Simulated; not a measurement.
Here is a crystal structure:

```
Ru
1.0
     4.23773    0.00000    0.00000
    -2.11886    3.66998    0.00000
     0.00000    0.00000    2.66665
Ru
3
Direct
  0.00000 0.00000 0.00000
  0.33333 0.66667 0.50000
  0.66667 0.33333 0.50000
```

What crystal do these data define?

The element is ruthenium. It is primitive hexagonal, space group P6/mmm (No. 191). The structure is of the kind named ω phase (AlB₂-like). The cell holds three atoms. Taking every contact within bonding distance, one finds Ru 2 to 5 (mean 4.0). Some metal-metal contacts may not be counted.

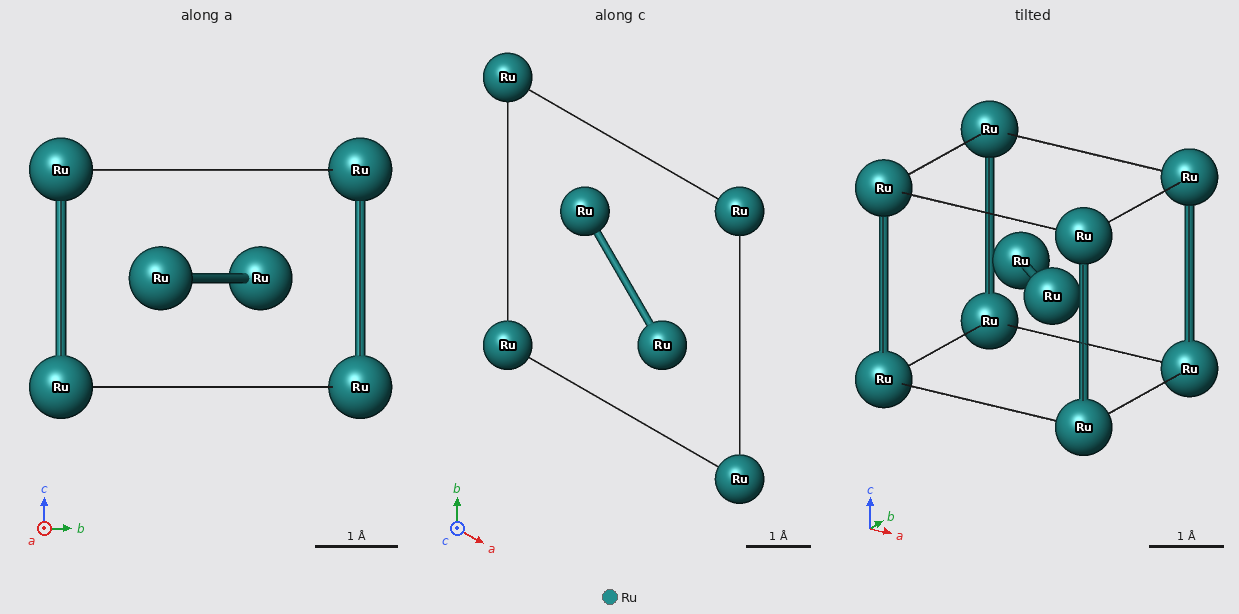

A ball-and-stick picture of a crystal structure, seen along the a axis, along the c axis and slightly off an axis. Thin lines show the conventional unit cell, with boundary atoms drawn in all their periodic places. Colours: ruthenium teal.

The structure comes from a structure listed in the Materials Project, with elements exchanged, so it need not be a known form of the compound. The picture shows the end point of a geometry optimisation with the program, DFT r2SCAN, scalar-relativistic, plane waves, PAW.

A run of the r2SCAN cell relaxation behind this (3 atoms in its input) took 57 s of wall time on one thread of Intel Xeon 6975P-C (Granite Rapids), with a peak memory of 0.59 GiB. Command: `dft run input.yaml --threads 1 --pin off --max-ram 2560MiB --backend cpu --events-out ev --progress --plain --runs-dir out`. The host was shared, and the program was a development build.
